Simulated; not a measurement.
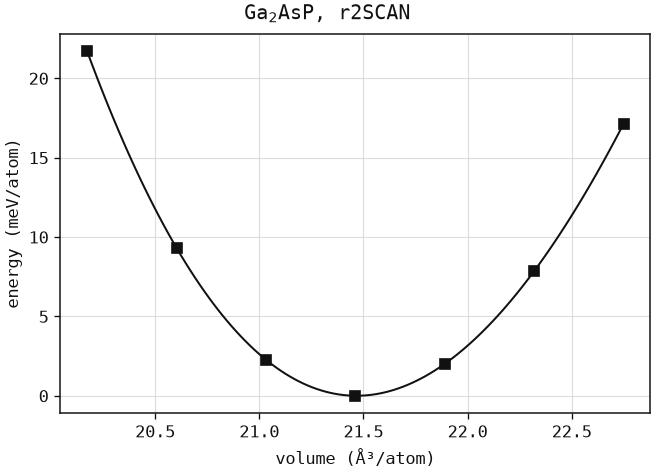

Plotted: energy against volume for Ga₂AsP, space group R3m (No. 160).

Structure:
```yaml
crystal:
  lattice:
    - [1.96511, 1.13456, 6.41726]
    - [-1.96511, 1.13456, 6.41726]
    - [0.00000, -2.26911, 6.41726]
  atoms:
    - { symbol: As, position: [0.87507, 0.87507, 0.87507] }
    - { symbol: Ga, position: [0.49751, 0.49751, 0.49751] }
    - { symbol: Ga, position: [0.00244, 0.00244, 0.00244] }
    - { symbol: P, position: [0.37498, 0.37498, 0.37498] }
```

Computed with an electronic-structure code: plane-wave DFT, no spin polarisation; energies at scaled volumes of the given cell, shape and fractions fixed, counted from the fit's minimum, third-order Birch-Murnaghan fit. Level: r2SCAN.

```csv
setting,value
k mesh,8×8×8
occupations,Fermi–Dirac
smearing width,0.05 eV
potentials,built-in PAW
wave cutoff,500 eV
density cutoff,2000 eV
```

This calculation gives: equilibrium volume 21.47 Å³/atom and bulk modulus 79.7 GPa.

Now the level changes from r2SCAN to LDA. The second calculation uses wave cutoff 420.0 eV. How do these quantities change?

The equilibrium volume falls from 21.47 to 20.76 Å³/atom (−3.3 %) and the bulk modulus rises from 79.7 to 82.0 GPa (+2.9 %).

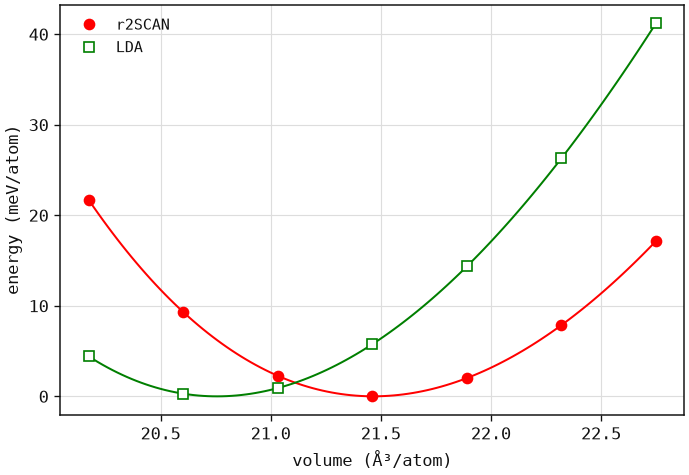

The two results together.

For both, limits of the calculation: the atomic fractions, and in a volume scan the shape, are frozen while scaling, which makes layered, chain and framework solids too stiff.

V0 and the bulk modulus come from third-order Birch–Murnaghan fits.

Wall times with 4 atoms in the input: LDA single point (7 runs), 7.4 to 13 s each; r2SCAN single point (7 runs), 16 to 27 s each; LDA equation of state, 66 s; r2SCAN equation of state, 2.3 min. They ran on one thread of Intel Xeon at 2.3 GHz. This isn't a like-for-like benchmark. The hosts were shared with other jobs. The program was a development build.
